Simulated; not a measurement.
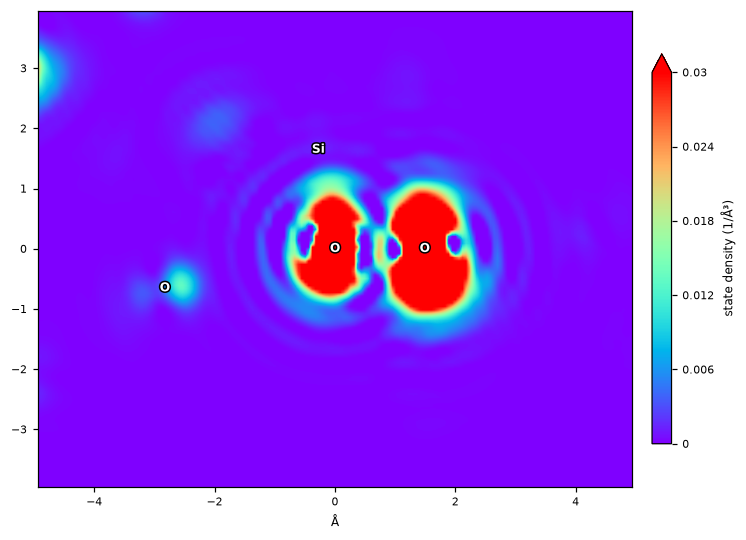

Figure. Interstitial O in SiO2 (48-site supercell, relaxed). Density of the Kohn–Sham states between −2.27 and −2.19 eV from the Fermi level (set midway between the highest filled and lowest empty level), scaled to one electron: a map on a plane through the defect site (centre) and two of its neighbours; periodic copies of the defect may show near the edges.

Host space group I-42d; k mesh 2×2×2, Gaussian smearing of 0.05 eV; spin-polarised. The whole host distorts in the relaxation (its database cell isn't a minimum at this level), so more than the defect changes. The O atom has relaxed 1.3 Å away from where it was put; distances are from its end position. Periodic copies of the defect are only 9.5 Å apart, so its states may overlap. The defect started at one place with small seeded moments; other sites and spin states weren't tried.

All numbers below come from an electronic-structure code, DFT PBE, scalar-relativistic, plane waves, PAW.

In a PAW calculation such maps are meaningful between the atoms, not at the nuclei.

Is this a localised defect state, and where does it sit?

Answer. The summed density of these states is localised: over 95 % of it stands above the even share that like atoms far from the site hold, and about 85 % lies on the three atoms within 1.8 Å of the site, out of 49. The largest shares are on the O atom at the site (40 %) and one O atom 1.5 Å from the site (40 %).
Shares are sums over atomic cells sized by the Bader volumes.
Projected on a minimal set of atomic orbitals, a measure other than the cells, its character is O 2p (over 95 %).
The window holds 2 spin-orbitals, filled.
The perfect supercell's gap on this k mesh is 6.0 eV (semilocal functionals narrow gaps, and a coarse mesh can miss the band edges).

Run times: 4 timed runs behind this (inputs of 48 to 49 atoms) took 7.1 s to 15 min of wall time each, on 4 threads of Arm Neoverse V1. Launch command: `dft run input.yaml --threads 4 --pin off --max-ram 10240MiB --backend cpu --events-out ev --progress --plain --runs-dir out`. The machines were shared with other jobs. The program was a development build.
